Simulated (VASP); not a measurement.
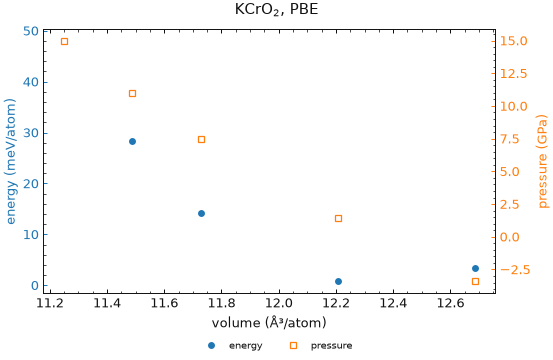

Plotted: energy and pressure against volume for KCrO₂, space group R-3m (No. 166).

The given structure:
```cif
data_structure
_symmetry_space_group_name_H-M 'P 1'
_symmetry_Int_Tables_number 1
_cell_length_a 6.2177
_cell_length_b 6.2177
_cell_length_c 6.2177
_cell_angle_alpha 28.341
_cell_angle_beta 28.341
_cell_angle_gamma 28.341
_cell_volume 47.87
loop_
_atom_site_label
_atom_site_type_symbol
_atom_site_fract_x
_atom_site_fract_y
_atom_site_fract_z
_atom_site_occupancy
Cr1 Cr 0.50000 0.50000 0.50000 1
K1 K 0.00000 0.00000 0.00000 1
O1 O 0.77590 0.77590 0.77590 1
O2 O 0.22410 0.22410 0.22410 1
```

How it was computed, with VASP 6.6.1: plane-wave DFT, collinear spins; energies at scaled volumes of the given cell, shape and fractions fixed, counted from the fit's minimum, third-order Birch-Murnaghan fit. Level: PBE, collinear spin.

| setting | value |
| --- | --- |
| k mesh | 10×10×10 |
| occupations | Fermi–Dirac |
| smearing width | 0.05 eV |
| potentials | VASP PAW PBE potentials, recommended |
| wave cutoff | 520 eV |

The points at volume 11.97 Å³/atom and 12.45 Å³/atom are left out of the plot. What values does the calculation give there?

```csv
volume (Å³/atom),energy (meV/atom),pressure (GPa)
11.97,5.24,4.28
12.45,0.27,-1.13
```

Caveats: the atomic fractions, and in a volume scan the shape, are frozen while scaling, which makes layered, chain and framework solids too stiff.

Wall time of the runs with 4 atoms in the input: PBE equation of state (7 runs), 6.3 to 47 min each; PBE single point, 7.1 min. They ran on one MPI rank of Intel Xeon 6975P-C (Granite Rapids). Launch command: `mpirun -np 1 vasp_std > vasp.out`. Each time covers all that its run computed. The hosts were shared, so the times are rough.
